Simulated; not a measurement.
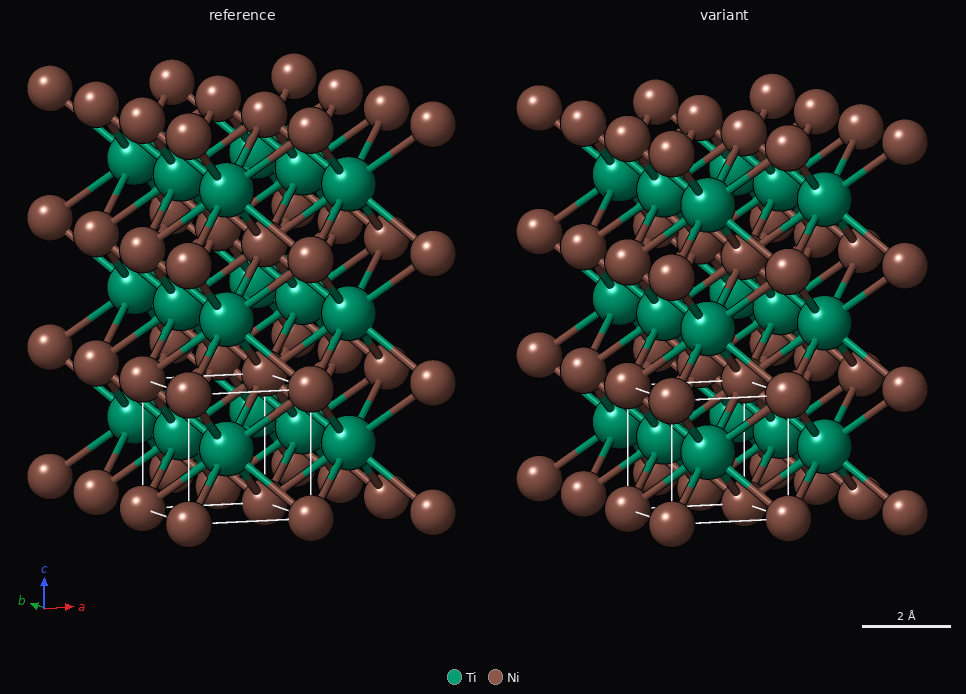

Left: crystalline TiNi (set up in Pm-3m). Right: the same structure after one change, at the same scale. The picture is a ball-and-stick view of the cell of the calculation, repeated 2 × 3 × 3 with one cell outlined, seen slightly off an axis.

The calculation used DFT r2SCAN, scalar-relativistic, plane waves, PAW. Settings: plane-wave cutoff 500 eV; k-point mesh 18 × 18 × 18; occupations gaussian; smearing width 0.1 eV; no spin polarisation.

What distinguishes the right structure from the left one?

Equal strain along all axes, −4.5 %, is applied. Symmetry leaves the atoms no freedom, so this is a single point.

And its effect?

It costs 150 meV per atom. Pressure: −0.1 GPa before, 31.7 GPa after. All forces vanish by symmetry. It is metallic before and after. Near-neighbour distances before and after: Ni–Ti 2.588 → 2.472 Å. The space group stays Pm-3m (No. 221).

Limits of the set-up: an element that often carries a moment was run without spin polarisation.

Of two of the runs behind this (r2SCAN single point; inputs of 2 atoms), the shorter took 11 s of wall time and the longer 14 s, on one thread of Arm Neoverse V2 or Intel Xeon Platinum 8488C (Sapphire Rapids). The hosts were shared with other jobs. The program was a development build.
